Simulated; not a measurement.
LiH$_{3}$O$_{2}$

Input file:

```
crystal:
  lattice:
    - [3.6794197837, -4.1227213524, 0.0044724794]
    - [3.6794197837, 4.1227213524, 0.0044724794]
    - [-1.1014175858, 0.0, 2.9660958264]
  atoms:
    - { symbol: Li, position: [0.6535524096, 0.3464475904, 0.5] }
    - { symbol: Li, position: [0.3464475904, 0.6535524096, 0.5] }
    - { symbol: H, position: [0.982542864, 0.2449820808, 0.1411808011] }
    - { symbol: H, position: [0.7550179192, 0.017457136, 0.8588191989] }
    - { symbol: H, position: [0.017457136, 0.7550179192, 0.8588191989] }
    - { symbol: H, position: [0.2449820808, 0.982542864, 0.1411808011] }
    - { symbol: H, position: [0.2630879443, 0.2630879443, 0.675148834] }
    - { symbol: H, position: [0.7369120557, 0.7369120557, 0.324851166] }
    - { symbol: O, position: [0.7926382196, 0.2073617804, 0.0] }
    - { symbol: O, position: [0.2073617804, 0.7926382196, 0.0] }
    - { symbol: O, position: [0.283975231, 0.283975231, 0.3874041446] }
    - { symbol: O, position: [0.716024769, 0.716024769, 0.6125958554] }
basis:
  ecutwfc: 420
kpoints:
  mp_grid: { grid: [4, 4, 6] }
hamiltonian:
  xc: pbe
  dispersion: d3bj
scf:
  occupations: { method: gaussian, width: 0.02 }
output:
  forces: true
  stress: true
  eigenvalues: true
  write_density: true
  write_potential: true
  elf: true
  volumetric_format: npy
relax:
  adjacent_minimum: "off"
  f_tol: 0.02
  max_steps: 70
  cell: { stress_tol: 0.1 }
```

Run with:

```sh
dft run input.yaml --threads 2 --pin off --max-ram 5120MiB --backend cpu --events-out ev --progress --plain --runs-dir out
```

Below, planes, directions and counts refer to the conventional cell (a = 7.36 Å, b = 8.25 Å, c = 3.16 Å, α = 90.00°, β = 110.34°, γ = 90.00°).

The fields are those of the relaxed geometry.

Space group C2/m.

Computed with DFT PBE+D3(BJ), scalar-relativistic, plane waves, PAW.

Question: Predict the valence pseudo-density and electron localisation function between the atoms.

Answer: O–H (1.02 Å): ρ is about 3.5 e/Å³ halfway; the ELF climbs to about 0.95 towards the hydrogen, as it does in any bond to H; a covalent bond by its length.

Question: Does the calculation give a band gap?

Answer: It is gapped, with a Kohn–Sham gap of 4.9 eV on the k-point mesh, an upper bound to the gap of this method.

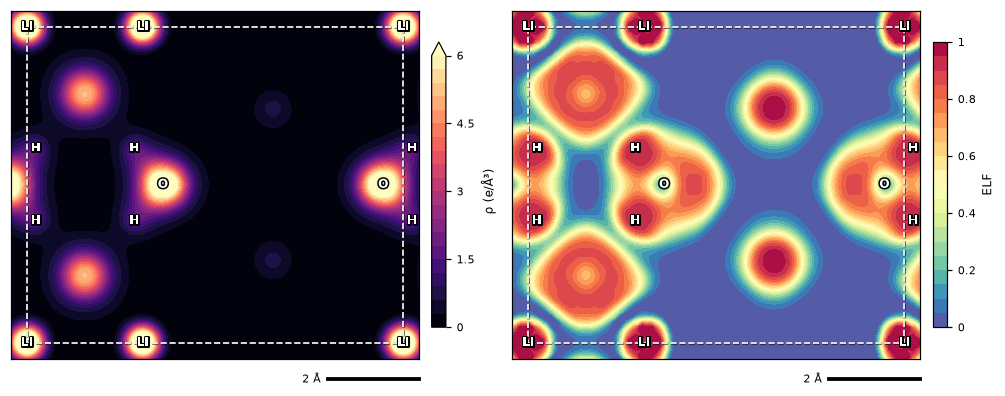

Computed valence pseudo-density and electron localisation function on the (101̄) plane of the conventional cell, in this order. Atoms just off the plane (H, 0.3 Å away and O, 0.3 Å away) can leave unmarked features too.

In a PAW calculation such maps are meaningful between the atoms, not at the nuclei.

Timing: the PBE+D3(BJ) cell relaxation behind this (12 atoms in its input) took 5.9 s on 2 threads of AMD EPYC 7B13 (Zen 3), with a peak memory of 0.46 GiB. The host was shared with other jobs. The program was a development build.
